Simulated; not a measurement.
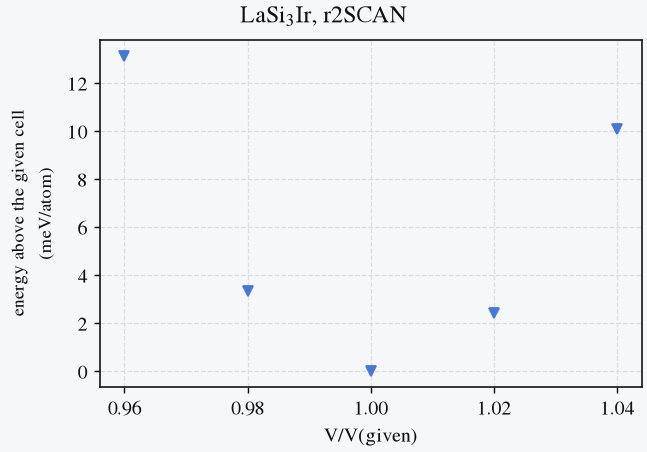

The plot gives the computed energy above the given cell against V/V(given) for LaSi₃Ir, space group I4mm (No. 107).

Structure:
```
CELL_PARAMETERS angstrom
-2.14211 2.14211 4.93808
2.14211 -2.14211 4.93808
2.14211 2.14211 -4.93808
ATOMIC_POSITIONS crystal
La 0.99838 0.99838 0.00000
Si 0.76201 0.26201 0.50000
Si 0.26201 0.76201 0.50000
Si 0.41274 0.41274 0.00000
Ir 0.65436 0.65436 0.00000
```

Method: plane-wave density functional theory, PAW datasets, Gaussian smearing 0.05 eV: equation of state, the given zero-pressure cell scaled in volume with shape and atoms relaxed (as far as symmetry leaves them free). Level: r2SCAN, no spin polarisation. The state reached is without moments.

exact exchange fraction 0; fraction rule fixed; exchange screening 0 1/Å; wave cutoff 500 eV; k mesh 8×8×8.

V(given) is 18.13 Å³/atom.

From this curve and the settings, what does the calculation give for the pressure at the same points?

The pressure falls from 5.88 GPa at V/V(given) 0.96 to −4.47 GPa at 1.04, and changes sign near 1.00.

```json
{"V/V(given)": "0.96", "pressure (GPa)": "5.88"}
{"V/V(given)": "0.98", "pressure (GPa)": "2.85"}
{"V/V(given)": "1.00", "pressure (GPa)": "0.15"}
{"V/V(given)": "1.02", "pressure (GPa)": "-2.28"}
{"V/V(given)": "1.04", "pressure (GPa)": "-4.47"}
```

Note: no spin-orbit coupling, which matters for these elements.

Cost: 5 of the runs behind this (r2SCAN fixed-volume relaxation; inputs of 5 atoms) took 21 to 26 s of wall time each (median 23 s), on 8 threads of Arm Neoverse V1. Launch command: `dft run input.yaml --threads 8 --pin off --max-ram 12288MiB --backend cpu --events-out ev --progress --plain --runs-dir out`. The hosts were shared with other jobs. The program was a development build.
